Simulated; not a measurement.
**Run report: LaTaO$_{4}$, density-of-states calculation (part 2 of 2)**

LaTaO$_{4}$ (disordered cell, 24 atoms in the cell); DFT PBEsol, scalar-relativistic, plane waves, PAW, no spin polarisation; cutoff 420 eV, 2×2×2 k-mesh, Gaussian smearing of 0.05 eV. The structure derives from an entry of the Crystallography Open Database. It belongs to a series of runs on one base structure; here: the glass on a finer mesh.

Geometry of the input (Å; fractional positions):
```
6.9952  0.0000  0.0000
0.0000  6.9952  0.0000
0.0000  0.0000  6.9952
La 0.8645  0.3355  0.9037
La 0.5337  0.1614  0.3154
La 0.0296  1.0304  0.4557
La 0.2949  0.6247  0.1127
O  0.8637  0.9410  0.7254
O  0.9693  0.0380  0.1055
O  0.4971  0.5346  0.3933
O  0.2814  0.9054  -0.0447
O  0.3590  0.0166  0.5588
O  0.9341  0.6249  0.0638
O  0.6137  0.0756  0.9854
O  0.5534  0.2990  0.7109
O  0.0768  0.7066  0.3899
O  0.8010  0.5480  0.6200
O  0.2602  0.5615  0.7711
O  0.3208  0.2871  0.0761
O  0.7046  0.8389  0.2910
O  0.1108  0.2217  0.7325
O  0.8259  0.3334  0.2896
O  0.5950  0.6709  0.9101
Ta 0.4975  0.5585  0.6701
Ta 0.8063  0.8710  0.9740
Ta 0.3448  0.1263  0.8364
Ta 0.8316  0.6018  0.3582
```

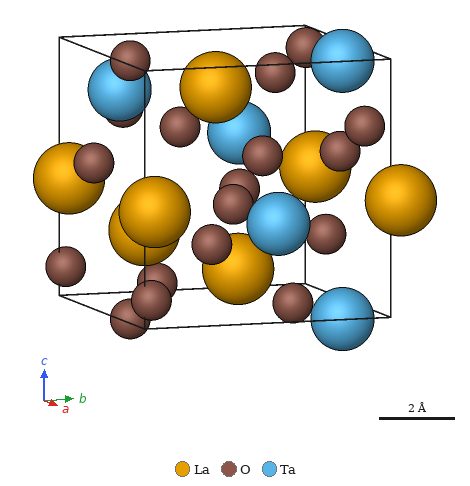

Figure 1. The structure (spheres-only view of the cell of the calculation, seen slightly off an axis).

Log, continued
```
  k-point 0: bands = ["-58.1878", "-58.1739", "-58.0977", "-57.9939", "-25.0758", "-24.9950", "-24.8974", "-24.8617", "-24.8427", "-24.8135", ... 54 levels left out ..., "5.9427", "6.1165", "6.1461", "6.2124", "6.3052", "6.4850", "6.5438", "6.6358", "6.7199", "6.8737", "6.9671", "7.0330", "7.1099", "7.1786", "7.3569", "7.4151", "7.4761", "7.5804", "7.6308", "7.6758", "7.7733", "7.8854", "7.9532", "8.0157", "8.1207", "8.2689", "8.3156", "8.3647", "8.4408",
      "8.5256", "8.6328", "9.2021", "12.3815", "12.6418", "12.9645", "13.1123", "13.1899", "13.2563", "13.3309", "13.3491", "13.4107", "13.4609", "13.4752", "13.5170", "13.5509", "13.6008", "13.6406", "13.6849", "13.7080", "13.7206", "13.7493", "13.7752", "13.7897", "13.8147", "13.8369", "13.8425", "13.8733", "13.9305", "13.9602", "14.0205", "14.0320", "14.0776", "14.1081", "14.1243", "14.1862", "14.2178", "14.2379", "14.2982", "14.3744",
      "14.4730", "14.5034", "14.6030", "14.7680", "14.8264", "14.9710", "15.0416", "15.2132", "15.2646", "15.6560", "15.7384", "15.7828", "15.9454", "16.1729", "16.2231", "16.2501", "16.5221", "16.6400", "16.7697", "16.9209", "17.1213", "17.2605", "17.5600", "17.5973", "17.7242", "18.0386", "18.0735", "18.2517", "18.3706", "18.5246", "18.7449", "19.0841", "19.5271", "19.6164", "19.9056", "20.3063", "20.3705", "20.5342", "21.1190", "21.4406",
      "21.6939", "21.9838", "22.0791", "22.2872", "22.4881", "22.6125", "22.8297", "23.0175", "23.2082", "23.3670", "23.4437", "23.6047", "24.0346", "24.3481", "24.5914", "24.7557", "25.0148", "25.2423", "25.3196", "25.4760", "25.8087", "25.9116", "25.9960", "26.1755", "26.5606", "26.7626", "26.9420", "27.1004", "27.2227", "27.4941", "27.5672", "27.7001", "27.9493", "28.0889", "28.1548", "28.3608", "28.6696", "28.7357", "28.8189", "29.1985",
      "29.2796", "29.4001", "29.5699", "29.7034", "29.9309", "30.0526", "30.2439", "30.3280", "30.5677", "30.6666", "30.9595", "30.9958", "31.1611", "31.3681", "31.6360", "31.8130", "31.9114", "31.9743", "32.1148", "32.4943", "32.5360", "32.6678", "32.7609", "33.0377", "33.2247", "33.3095", "33.4701", "33.5248", "33.7341", "33.9173", "34.0289", "34.3616", "34.5401", "34.6304", "34.8439", "35.0442", "35.0591", "35.2104", "35.3467", "35.4799",
      "35.6136", "35.7976", "35.9536", "36.1397", "36.2563", "36.3244", "36.5489", "36.6012", "36.8080", "36.8802", "37.0539"]
  k-point 1: bands = ["-58.1878", "-58.1739", "-58.0977", "-57.9939", "-25.0757", "-24.9944", "-24.8988", "-24.8623", "-24.8413", "-24.8156", ... 54 levels left out ..., "5.9492", "6.0144", "6.1573", "6.2908", "6.3877", "6.4066", "6.5388", "6.6848", "6.7985", "6.9020", "6.9917", "7.0569", "7.0954", "7.2441", "7.2887", "7.3806", "7.4722", "7.5954", "7.6654", "7.7062", "7.8115", "7.8980", "7.9682", "8.0159", "8.1546", "8.2127", "8.3402", "8.4132", "8.4825",
      "8.5442", "8.6970", "9.1815", "12.4956", "12.6056", "13.0030", "13.0526", "13.1158", "13.1886", "13.2563", "13.3552", "13.4092", "13.4570", "13.4686", "13.5526", "13.5730", "13.6042", "13.6510", "13.6858", "13.6994", "13.7372", "13.7605", "13.7724", "13.8395", "13.8473", "13.8634", "13.8962", "13.9165", "13.9285", "13.9813", "14.0046", "14.0230", "14.0447", "14.0977", "14.1373", "14.1644", "14.2014", "14.2521", "14.3327", "14.3617",
      "14.4506", "14.5252", "14.6301", "14.7013", "14.8159", "14.9533", "15.0907", "15.1802", "15.3318", "15.5904", "15.6884", "15.8372", "15.9848", "16.0474", "16.3118", "16.3484", "16.5169", "16.6908", "16.8878", "16.9591", "17.1029", "17.1697", "17.3353", "17.5035", "17.7680", "17.9682", "18.0125", "18.3856", "18.5303", "18.5814", "18.7462", "18.9478", "19.1838", "19.8650", "20.0303", "20.4686", "20.5884", "20.6287", "20.8181", "21.1127",
      "21.3075", "21.5929", "21.8546", "22.2368", "22.4815", "22.5868", "23.0891", "23.2485", "23.4109", "23.5428", "23.7724", "23.8826", "23.9833", "24.2047", "24.3371", "24.5049", "24.6941", "25.0754", "25.2551", "25.3398", "25.6969", "26.0022", "26.1822", "26.2345", "26.4911", "26.8838", "26.9582", "27.1616", "27.4105", "27.5083", "27.5793", "27.7614", "28.1241", "28.2219", "28.4241", "28.6978", "28.7227", "28.8012", "28.9746", "29.0722",
      "29.2265", "29.4468", "29.6802", "29.7436", "29.9225", "30.0087", "30.1994", "30.3269", "30.6924", "30.8178", "30.8530", "30.9634", "31.2660", "31.2757", "31.5055", "31.6800", "31.7964", "32.0404", "32.1142", "32.3652", "32.5475", "32.7178", "32.8104", "33.0254", "33.0961", "33.2567", "33.4470", "33.6724", "33.8898", "34.0141", "34.0345", "34.1331", "34.3023", "34.4477", "34.6506", "34.8000", "35.0028", "35.1401", "35.2174", "35.5300",
      "35.7145", "35.7768", "36.0127", "36.2883", "36.3477", "36.4498", "36.6293", "36.7548", "36.8615", "37.0886", "37.1407"]
  k-point 2: bands = ["-58.1878", "-58.1739", "-58.0977", "-57.9939", "-25.0749", "-24.9949", "-24.8974", "-24.8619", "-24.8428", "-24.8181", ... 54 levels left out ..., "5.9391", "6.1261", "6.1706", "6.2881", "6.3695", "6.4938", "6.5644", "6.6892", "6.7889", "6.8857", "6.9098", "6.9889", "7.1970", "7.2444", "7.3570", "7.3858", "7.4810", "7.5662", "7.6073", "7.6886", "7.8285", "7.9261", "7.9834", "8.0556", "8.1818", "8.2342", "8.3164", "8.3790", "8.4844",
      "8.5680", "8.7199", "9.1524", "12.4806", "12.7073", "12.9017", "13.0002", "13.1017", "13.2175", "13.2408", "13.3085", "13.3713", "13.4456", "13.5017", "13.5200", "13.5772", "13.6251", "13.6518", "13.6853", "13.7153", "13.7472", "13.7739", "13.7795", "13.7964", "13.8392", "13.8562", "13.8789", "13.9005", "13.9786", "13.9902", "13.9909", "14.0374", "14.0500", "14.0912", "14.1278", "14.1485", "14.2267", "14.2341", "14.2779", "14.3396",
      "14.4072", "14.4493", "14.5996", "14.6965", "14.8086", "15.0706", "15.1462", "15.2562", "15.4347", "15.5541", "15.5653", "15.7946", "15.9432", "16.0958", "16.1617", "16.3309", "16.4918", "16.7082", "16.9484", "17.0253", "17.1273", "17.2767", "17.5016", "17.6189", "17.6615", "17.8066", "17.8493", "18.1465", "18.3053", "18.4664", "18.5252", "19.0704", "19.6424", "19.8201", "20.0737", "20.1550", "20.4670", "20.7730", "20.9813", "21.1385",
      "21.3709", "21.6744", "22.0193", "22.1697", "22.5027", "22.5942", "22.8055", "22.9951", "23.3643", "23.6885", "23.8372", "24.0641", "24.3594", "24.6399", "24.7460", "24.9675", "25.1373", "25.3223", "25.3516", "25.5044", "25.8159", "25.9190", "26.0255", "26.2381", "26.3452", "26.7476", "26.8759", "27.0453", "27.1545", "27.2684", "27.3450", "27.8011", "27.9058", "27.9515", "28.2422", "28.3738", "28.7552", "28.8036", "28.9011", "29.0917",
      "29.3090", "29.5244", "29.6689", "29.8038", "29.9183", "30.0326", "30.1976", "30.2756", "30.5598", "30.7949", "30.9078", "31.0152", "31.2503", "31.3404", "31.4253", "31.6991", "31.7505", "31.8327", "32.0859", "32.2902", "32.4677", "32.5757", "32.8521", "33.0041", "33.3290", "33.4013", "33.4137", "33.5625", "33.6522", "33.8280", "33.8863", "34.0343", "34.2556", "34.3853", "34.6592", "34.8555", "35.0269", "35.3242", "35.4507", "35.4819",
      "35.6075", "35.7257", "35.9375", "36.1596", "36.3502", "36.3987", "36.5675", "36.7056", "36.8081", "37.0203", "37.1093"]
  k-point 7: bands = ["-58.1878", "-58.1739", "-58.0977", "-57.9939", "-25.0748", "-24.9951", "-24.8993", "-24.8625", "-24.8398", "-24.8173", ... 54 levels left out ..., "5.8817", "5.9219", "6.0723", "6.2303", "6.2499", "6.5203", "6.5605", "6.7248", "6.7547", "6.8828", "7.0080", "7.0878", "7.1638", "7.2111", "7.3050", "7.3232", "7.4481", "7.6800", "7.7235", "7.8936", "7.9731", "8.0072", "8.0825", "8.1719", "8.2431", "8.2679", "8.3108", "8.3519", "8.4776",
      "8.5268", "8.7377", "8.9288", "12.3929", "12.7505", "12.8611", "12.9354", "13.0859", "13.2077", "13.2373", "13.3693", "13.3844", "13.4286", "13.4708", "13.5259", "13.5851", "13.6157", "13.6352", "13.6542", "13.6973", "13.7394", "13.7635", "13.7700", "13.8121", "13.8298", "13.8623", "13.8779", "13.9118", "13.9542", "13.9566", "13.9742", "14.0018", "14.0462", "14.0784", "14.1134", "14.1917", "14.2027", "14.2434", "14.2841", "14.3245",
      "14.3477", "14.4823", "14.6458", "14.8071", "14.9807", "15.0827", "15.1483", "15.2942", "15.3254", "15.6273", "15.7096", "15.7940", "15.9563", "16.2202", "16.2685", "16.4251", "16.6416", "16.7251", "16.8960", "17.0033", "17.2162", "17.3601", "17.4736", "17.5494", "17.6639", "17.8876", "18.0366", "18.2314", "18.5256", "18.6746", "18.8039", "19.0506", "19.1116", "19.2877", "19.5444", "19.6880", "19.8498", "20.0026", "20.1477", "21.6035",
      "21.8940", "21.9656", "22.0216", "22.4911", "22.5848", "22.9526", "22.9769", "23.1833", "23.2714", "23.5734", "23.8342", "23.9055", "24.3159", "24.4950", "24.6408", "24.8433", "24.9425", "25.1077", "25.2026", "25.4119", "25.7875", "25.9007", "26.1866", "26.2984", "26.4100", "26.4470", "26.7209", "27.1699", "27.4036", "27.5307", "27.7768", "27.9138", "28.1007", "28.1327", "28.3977", "28.5988", "28.7918", "28.8973", "28.9279", "29.1122",
      "29.3389", "29.6328", "29.6969", "29.7625", "29.9453", "30.1029", "30.3595", "30.4993", "30.6366", "30.7551", "30.9770", "31.1862", "31.2866", "31.4175", "31.4679", "31.6910", "31.8481", "31.9496", "32.0281", "32.2012", "32.3731", "32.5357", "32.7066", "32.8248", "33.0101", "33.2517", "33.4062", "33.7419", "33.8857", "33.9517", "34.3399", "34.4060", "34.5330", "34.6723", "34.7760", "34.9218", "35.1390", "35.3024", "35.4240", "35.5915",
      "35.6707", "35.7952", "35.8957", "36.0198", "36.1030", "36.2943", "36.3315", "36.5538", "36.6108", "36.8586", "36.9469"]
--- Löwdin populations: 24 sites ---
  site symbol       q [e]
     0     La     10.0747
     1     La     10.0767
     2     La     10.0621
     3     La     10.1068
     4      O      6.5492
     5      O      6.5695
     6      O      6.6571
     7      O      6.5051
     8      O      6.6238
     9      O      6.6238
    10      O      6.6137
    11      O      6.5834
    12      O      6.5390
    13      O      6.6171
    14      O      6.5239
    15      O      6.6077
    16      O      6.6610
    17      O      6.5177
    18      O      6.6061
    19      O      6.6605
    20     Ta     11.3888
    21     Ta     11.3697
    22     Ta     11.3362
    23     Ta     11.3965
  spilling = 0.003801 (of n_electrons = 192.000000)
--- Bader charges: 24 sites ---
  site symbol  charge [e]  shift [e]
     0     La      2.1184     0.0000
     1     La      2.0763     0.0003
     2     La      2.0878     0.0003
     3     La      2.1218     0.0001
     4      O     -1.1613     0.0027
     5      O     -1.1699     0.0025
     6      O     -1.2821     0.0011
     7      O     -1.1178     0.0035
     8      O     -1.2777     0.0002
     9      O     -1.2956     0.0005
    10      O     -1.2603     0.0011
    11      O     -1.2046     0.0028
    12      O     -1.1851     0.0024
    13      O     -1.2090     0.0023
    14      O     -1.0816     0.0035
    15      O     -1.2707     0.0007
    16      O     -1.2634     0.0011
    17      O     -1.2026     0.0020
    18      O     -1.2602     0.0014
    19      O     -1.2641     0.0015
    20     Ta      2.7174     0.0085
    21     Ta      2.7968     0.0071
    22     Ta      2.8290     0.0068
    23     Ta      2.7585     0.0073
  estimated error of the sums over rays = 3.7e-4 e
```

File bader_charges.tsv
```
# site	symbol	x_ang	y_ang	z_ang	partial_charge_e	electrons	volume_ang3	relative_density_drop	shared_charge_e	partial_wave_shift_e
# quadrature_error_electrons = 3.7e-4
0	La	6.0473	2.3470	6.3217	2.11839	54.88161	18.39	-	2.11839	0.00003
1	La	3.7334	1.1288	2.2060	2.07627	54.92373	19.86	-	2.07627	0.00027
2	La	0.2074	7.2080	3.1877	2.08782	54.91218	20.15	-	2.08782	0.00026
3	La	2.0629	4.3702	0.7880	2.12176	54.87824	18.87	-	2.12176	0.00006
4	O	6.0416	6.5824	5.0746	-1.16125	9.16125	15.40	-	-1.16125	0.00273
5	O	6.7802	0.2660	0.7379	-1.16985	9.16985	12.74	-	-1.16985	0.00252
6	O	3.4774	3.7399	2.7514	-1.28205	9.28205	14.72	-	-1.28205	0.00111
7	O	1.9687	6.3338	-0.3128	-1.11776	9.11776	13.81	-	-1.11776	0.00347
8	O	2.5116	0.1165	3.9092	-1.27772	9.27772	16.52	-	-1.27772	0.00025
9	O	6.5341	4.3716	0.4466	-1.29562	9.29562	12.36	-	-1.29562	0.00049
10	O	4.2927	0.5286	6.8934	-1.26025	9.26025	11.57	-	-1.26025	0.00109
11	O	3.8711	2.0915	4.9726	-1.20462	9.20462	12.43	-	-1.20462	0.00277
12	O	0.5370	4.9431	2.7276	-1.18515	9.18515	15.10	-	-1.18515	0.00237
13	O	5.6035	3.8334	4.3371	-1.20899	9.20899	13.43	-	-1.20899	0.00225
14	O	1.8203	3.9275	5.3938	-1.08164	9.08164	15.09	-	-1.08164	0.00347
15	O	2.2440	2.0082	0.5325	-1.27066	9.27066	15.30	-	-1.27066	0.00067
16	O	4.9289	5.8685	2.0353	-1.26345	9.26345	13.98	-	-1.26345	0.00113
17	O	0.7753	1.5508	5.1240	-1.20260	9.20260	13.29	-	-1.20260	0.00197
18	O	5.7771	2.3320	2.0255	-1.26021	9.26021	14.82	-	-1.26021	0.00144
19	O	4.1622	4.6930	6.3660	-1.26409	9.26409	13.17	-	-1.26409	0.00148
20	Ta	3.4804	3.9070	4.6877	2.71743	70.28257	11.39	-	2.71743	0.00854
21	Ta	5.6404	6.0926	6.8132	2.79679	70.20321	9.85	-	2.79679	0.00715
22	Ta	2.4119	0.8835	5.8507	2.82897	70.17103	9.82	-	2.82897	0.00679
23	Ta	5.8171	4.2095	2.5060	2.75850	70.24150	10.20	-	2.75850	0.00729
```

File populations.tsv
```
# site	symbol	l	j	q
# orbitals = lowdin
# n_electrons = 192.000000
# spilling = 0.003801
# projection_atom_La: [Kr 4d10] 4f0 5s2 5p6 5d1 6s2
0	La	0_5S	-	1.945287
0	La	0_6S	-	0.336654
0	La	1_5P	-	5.945144
0	La	2_5D	-	1.552697
0	La	3_4F	-	0.294925
1	La	0_5S	-	1.940496
1	La	0_6S	-	0.329401
1	La	1_5P	-	5.938687
1	La	2_5D	-	1.568414
1	La	3_4F	-	0.299714
2	La	0_5S	-	1.941981
2	La	0_6S	-	0.332311
2	La	1_5P	-	5.933273
2	La	2_5D	-	1.551617
2	La	3_4F	-	0.302950
3	La	0_5S	-	1.949625
3	La	0_6S	-	0.341400
3	La	1_5P	-	5.946676
3	La	2_5D	-	1.565961
3	La	3_4F	-	0.303170
4	O	0_2S	-	1.719351
4	O	1_2P	-	4.829846
5	O	0_2S	-	1.738389
5	O	1_2P	-	4.831124
6	O	0_2S	-	1.730080
6	O	1_2P	-	4.927000
7	O	0_2S	-	1.716419
7	O	1_2P	-	4.788667
8	O	0_2S	-	1.729568
8	O	1_2P	-	4.894229
9	O	0_2S	-	1.701711
9	O	1_2P	-	4.922127
10	O	0_2S	-	1.701915
10	O	1_2P	-	4.911770
11	O	0_2S	-	1.713509
11	O	1_2P	-	4.869871
12	O	0_2S	-	1.715087
12	O	1_2P	-	4.823938
13	O	0_2S	-	1.726143
13	O	1_2P	-	4.890967
14	O	0_2S	-	1.756742
14	O	1_2P	-	4.767190
15	O	0_2S	-	1.722195
15	O	1_2P	-	4.885475
16	O	0_2S	-	1.740109
16	O	1_2P	-	4.920848
17	O	0_2S	-	1.691592
17	O	1_2P	-	4.826119
18	O	0_2S	-	1.721720
18	O	1_2P	-	4.884402
19	O	0_2S	-	1.721933
19	O	1_2P	-	4.938519
20	Ta	0_5S	-	1.959771
20	Ta	0_6S	-	0.451141
20	Ta	1_5P	-	5.970334
20	Ta	2_5D	-	3.007600
21	Ta	0_5S	-	1.956492
21	Ta	0_6S	-	0.470219
21	Ta	1_5P	-	5.974387
21	Ta	2_5D	-	2.968588
22	Ta	0_5S	-	1.957522
22	Ta	0_6S	-	0.472805
22	Ta	1_5P	-	5.974438
22	Ta	2_5D	-	2.931385
23	Ta	0_5S	-	1.956374
23	Ta	0_6S	-	0.467730
23	Ta	1_5P	-	5.973087
23	Ta	2_5D	-	2.999333
```

Results in brief

| quantity | value |
| --- | --- |
| outcome | converged |
| electrons treated | 192 |
| free energy | −72877.0575 eV |
| Fermi energy | 10.792 eV |
| gap on the k-point mesh | 3.18 eV |
| pressure | 0.44 GPa |
| largest force (length of the vector) | 0.456 eV/Å |
| hardware | 8 threads of Arm Neoverse V1, 24 GiB of memory available, shared host |
| wall time | 41 s (CPU time 5.3 min) |
| peak memory | 2.7 GiB |

Notes

Spin–orbit coupling is left out, which matters for Ta.
